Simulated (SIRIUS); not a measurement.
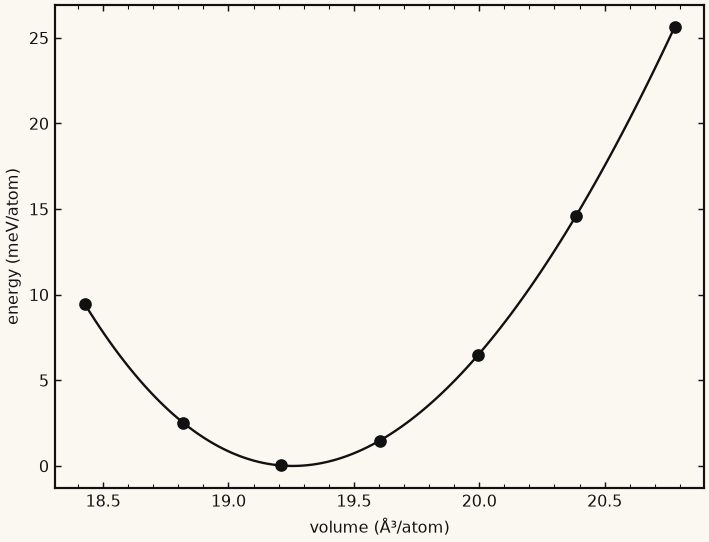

**Figure.** Energy against volume for ZnS, space group P6_3mc (No. 186).

A third-order Birch–Murnaghan fit gives V0 = 19.26 Å³/atom, B0 = 78.3 GPa and B′ = 4.5. The energy is 9.45 meV/atom at volume 18.43 Å³/atom and 25.62 meV/atom at 20.78 Å³/atom; the lowest computed point is at volume 19.21 Å³/atom (0.03 meV/atom), in a single well.

Computed with SIRIUS 7.12.0: plane-wave DFT, no spin polarisation; energies at scaled volumes of the given cell, shape and fractions fixed, counted from the fit's minimum, third-order Birch-Murnaghan fit. Level: PBEsol.

- k mesh: 8×8×5
- occupations: Fermi–Dirac
- smearing width: 0.05 eV
- potentials: dojo sr pbesol 0.4.1 standard
- wave cutoff: 1152 eV
- density cutoff: 4606 eV

Structure:
```
Zn S
1.0
     3.81100    0.00000    0.00000
    -1.90550    3.30042    0.00000
     0.00000    0.00000    6.23400
Zn S
2 2
Cartesian
  1.9055 1.1001 3.1170
  0.0000 2.2003 0.0000
  1.9055 1.1001 5.5171
  0.0000 2.2003 2.4001
```

Note: the atomic fractions, and in a volume scan the shape, are frozen while scaling, which makes layered, chain and framework solids too stiff.

Timing: a run of the PBEsol equation of state behind this (4 atoms in its input) needed 8.1 min of wall time on 4 threads of Intel Xeon Platinum 8259CL (Skylake/Cascade Lake). The host was shared with other jobs, which can slow a run.
